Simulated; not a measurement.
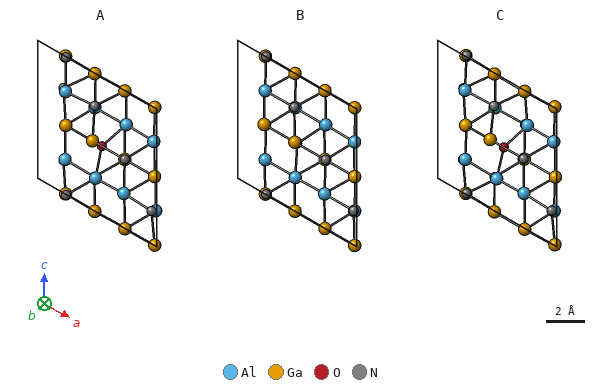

3 geometries from one relaxation of a defect cell of composition Al$_{8}$Ga$_{8}$N$_{15}$O (cell charge −1), in shuffled order. A ball-and-stick model of the cell of the calculation (origin shifted), seen along the b axis.

Case: O on a N site (g), charge -1, atoms relaxed at the host's cell.

Level of theory: DFT PBE, scalar-relativistic, plane waves, PAW. Set-up: plane-wave cutoff 420 eV; k-point mesh 2 × 2 × 2; occupations gaussian; smearing width 0.01 eV; mesh shifted by (0.5, 0.5, 0.5); no spin polarisation; atoms relaxed in a fixed cell; force threshold 0.025 eV/Å; at most 45 steps.

**Order the frames from highest to lowest energy.**

B, A, C. They are steps 0, 4, 9, at +0.853 eV per cell of the calculation, +0.367 eV per cell of the calculation relative to the last. The O atom moves most: 0.49 Å along [1 1 0]. Largest moves by element: O 0.49 Å, Ga 0.35 Å, N 0.14 Å, Al 0.12 Å. The cell stays as it was. Near-neighbour distances that change, for instance: Ga–Ga 3.273 → 2.620 Å, Ga–O 2.112 → 2.345 Å, Ga–N 1.954 → 2.150 Å, Al–O 1.894 → 1.744 Å. Bond angles that change, for instance: Ga–O–Ga 101.6° → 67.9°, Al–O–Al 117.1° → 138.9°, O–Ga–N 102.1° → 87.2°. After 9 geometry steps the energy has fallen by 0.853 eV per cell of the calculation. The largest force component goes from 0.37 to 0.02 eV/Å.

Limits of the set-up: the periodic images lie only 7.8 Å apart, so the values are limited by the cell's size; the cell is charged, on a uniform background, and energies carry no finite-size correction.

Timing: the PBE relaxation behind this (32 atoms in its input) took 2.1 min (wall time) on 4 threads of Arm Neoverse N1, with a peak memory of 1.1 GiB. Command: `dft run input.yaml --threads 4 --pin off --max-ram 6144MiB --backend cpu --events-out ev --progress --plain --runs-dir out`. The machine was shared with other jobs. The program was a development build.
